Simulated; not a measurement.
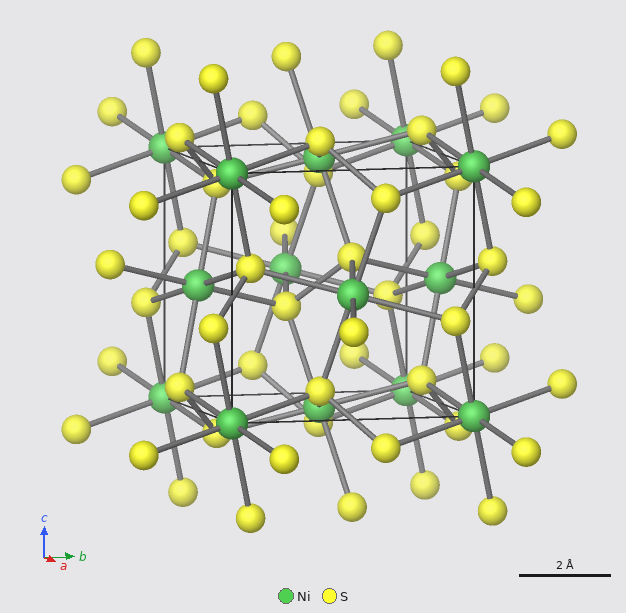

View slightly off an axis, drawn as a ball-and-stick model. The frame is the conventional unit cell; atoms at its boundary are shown with their periodic copies. Periodic images bonded to atoms of the box are shown as well.

Size of the cell: a = 5.574 Å, b = 5.574 Å, c = 5.574 Å, α = 90.00°, β = 90.00°, γ = 90.00°.

Bonding distances used: Ni–S up to 2.96 Å, S–S up to 2.44 Å (cut-off distances).

The composition is NiS₂.

Determine the space group.

Answer. Pa-3 (No. 205), with Ni on 4a and S on 8c.

Which textbook structure type do you recognise?

Answer. Pyrite.

How many neighbours does Ni have, and of what kind?

Answer. Six S in an octahedral arrangement at about 2.3 Å.

Give the coordination environment of S.

Answer. Three Ni and one S in a distorted tetrahedral arrangement (about 2.3 Å to Ni, 2.0 Å to S).

In how many dimensions do the bonds extend?

Answer. The bonds build a three-dimensional framework.

It derives from a structure as deposited in the Crystallography Open Database. The program was used for an electronic-structure calculation on it.

At this level of theory the cell isn't at rest (compressed, at 7 GPa), so its distances can differ from those at equilibrium, the more so the softer the solid.

Time and hardware: the run behind this (12 atoms in its input) needed 13 s on 4 threads of Arm Neoverse V1. Command: `dft run input.yaml --threads 4 --pin off --max-ram 9216MiB --backend cpu --events-out ev --progress --plain --runs-dir out`. The host was shared, and the program was a development build.
